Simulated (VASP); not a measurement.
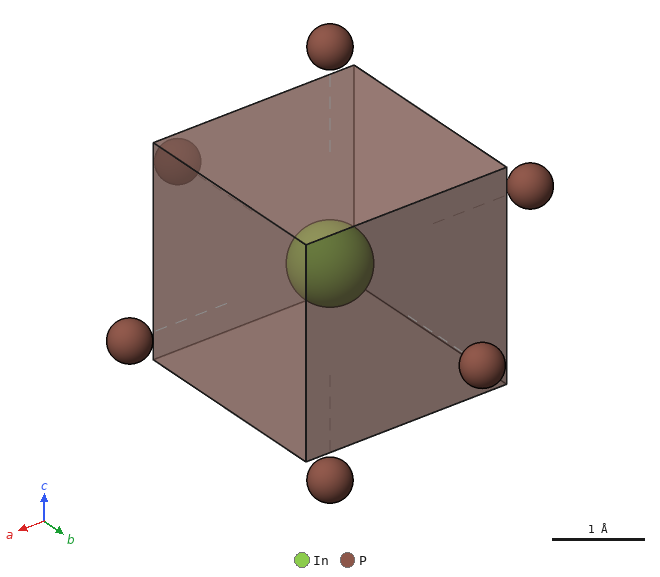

The polyhedron is the computed Voronoi (Dirichlet) cell of the central atom: each face lies in the plane that bisects the line to a neighbour. Central atom: In (4a) in InP; faces take the colour of the neighbour behind them. Origin: the geometry relaxed with VASP Kohn-Sham DFT of a periodic cell, r2SCAN with rVV10, VASP PAW PBE potentials, recommended (VASP 6.6.1).

InP, space group Fm-3m (No. 225), a = 5.475 Å, b = 5.475 Å, c = 5.475 Å, α = 90.00°, β = 90.00°, γ = 90.00°

| site | Wyckoff | x | y | z |
| --- | --- | --- | --- | --- |
| In | 4a | 0.0000 | 0.0000 | 0.0000 |
| P | 4b | 0.5000 | 0.0000 | 0.0000 |

**How many faces does the cell have, and of which kinds?**

6 faces, index ⟨0,6,0,0⟩: a cube.

**Tabulate the neighbours by distance and solid angle.**

```tsv
neighbour	faces	distance (Å)	solid angle (% of sphere)
P	6	2.74	100.0
```

The VASP run behind this (2 atoms in its input) took 6.2 min (wall time) on one MPI rank of Intel Xeon Platinum 8259CL (Skylake/Cascade Lake). Launch command: `mpirun -np 1 vasp_std > vasp.out`. The host was shared, so the time is rough.
